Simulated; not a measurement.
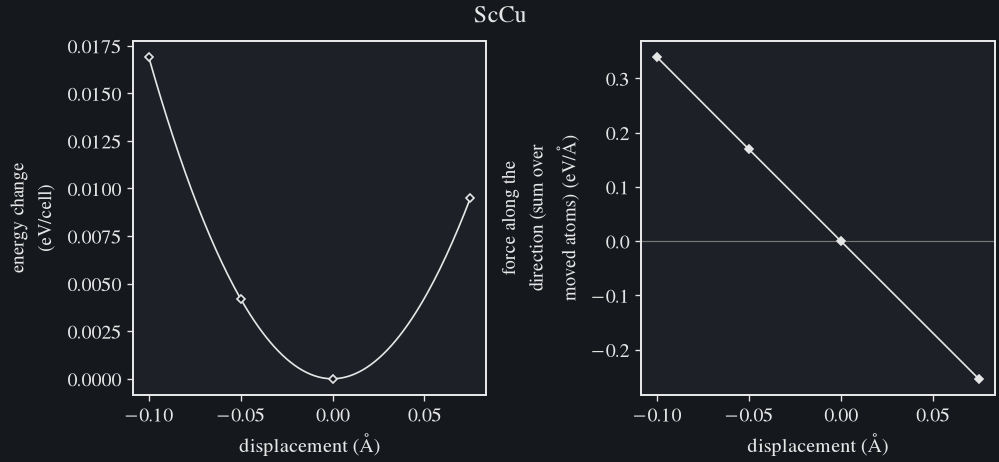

How it was computed, with an electronic-structure code: all atoms of one element of a crystal moved along a line, all else fixed, by plane-wave density functional theory with PAW datasets, free energies less that of the undisturbed cell; scalar-relativistic. Level: r2SCAN, no spin polarisation.

wave cutoff 500 eV; k mesh 14×14×14; occupations Gaussian; smearing width 0.15 eV; k shift (0, 0, 0) (mesh steps); start as given; moved element Sc; direction (0, 0, 1) (Cartesian unit vector).

Structure:
```
CELL_PARAMETERS angstrom
3.25600 0.00000 0.00000
0.00000 3.25600 0.00000
0.00000 0.00000 3.25600
ATOMIC_POSITIONS crystal
Sc 0.50000 0.50000 0.50000
Cu 0.00000 0.00000 0.00000
```

Figure. Energy change and force along the direction (sum over moved atoms) against displacement for ScCu, space group Pm-3m (No. 221).

The energy rises on both sides of the starting structure, which is therefore the lowest of these points. The energy change is 0.0169 eV/cell at displacement −0.100 Å and 0.0095 eV/cell at 0.075 Å; the lowest computed point is at displacement 0.000 Å (0.0000 eV/cell). The force along the direction (sum over moved atoms) falls from 0.3389 eV/Å at displacement −0.100 Å to −0.2539 eV/Å at 0.075 Å, and changes sign near 0.000 Å.

Note: reference crystal is not relaxed.

Run times: 4 of the runs behind this (r2SCAN single point; inputs of 2 atoms) took 11 to 69 s of wall time each, on one thread of Arm Neoverse V1 (where recorded). Some hosts were shared with other jobs. The program was a development build.
